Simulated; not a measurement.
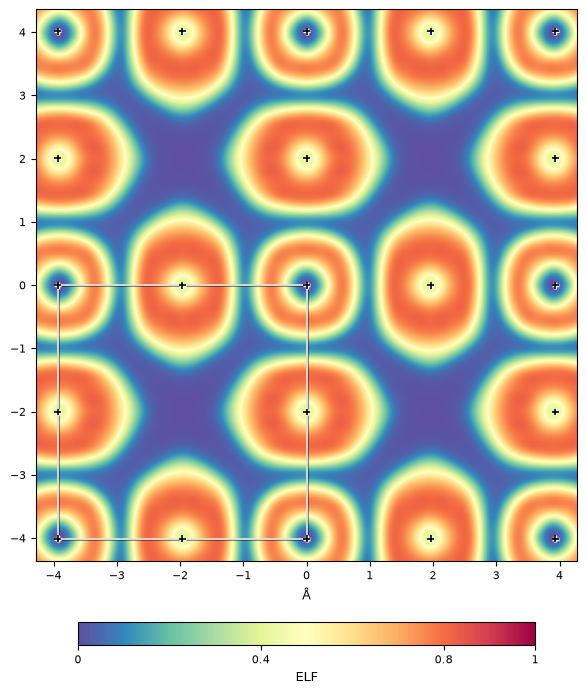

The electron localisation function on a plane through atoms (crosses mark nuclei in the plane).

The calculation used DFT, LDA, PAW with the program's default frozen-core files, scalar-relativistic.

Candidates:
A. ScF₃, a = 3.93 Å, b = 3.93 Å, c = 4.01 Å, α = 90.00°, β = 90.00°, γ = 90.00°. Space group P4/mmm; changed on purpose from its base cell (equal xx and yy strain of -2 %, PAW files).
B. LaHg₂, a = 4.96 Å, b = 4.96 Å, c = 3.64 Å, α = 90.00°, β = 90.00°, γ = 120.00°. Space group P6/mmm; computed pressure about −3 GPa in this cell; computed without spin polarisation.

Q: Which system is this?

A: Candidate A: ScF₃ on the (100) plane of the conventional cell, which holds Sc and F. Sc–F (1.97 Å): the ELF peaks at about 0.80 in the valence shell of F, 0.6 Å from its nucleus, and drops to about 0.10 between the two atoms; no localised pair shows between them. Sc–F (2.01 Å): the ELF peaks at about 0.80 in the valence shell of F, 0.6 Å from its nucleus, and drops to about 0.10 between the two atoms: no shared electron pair shows on this line.

Run times: of two timed runs behind this (inputs of 3 to 4 atoms), the shorter took 5.5 s of wall time and the longer 29 s, on one thread of Arm Neoverse V1. Launch command: `dft run input.yaml --threads 1 --pin off --max-ram 4096MiB --backend cpu --events-out ev --progress --plain --runs-dir out`. The hosts were shared with other jobs. The program was a development build.
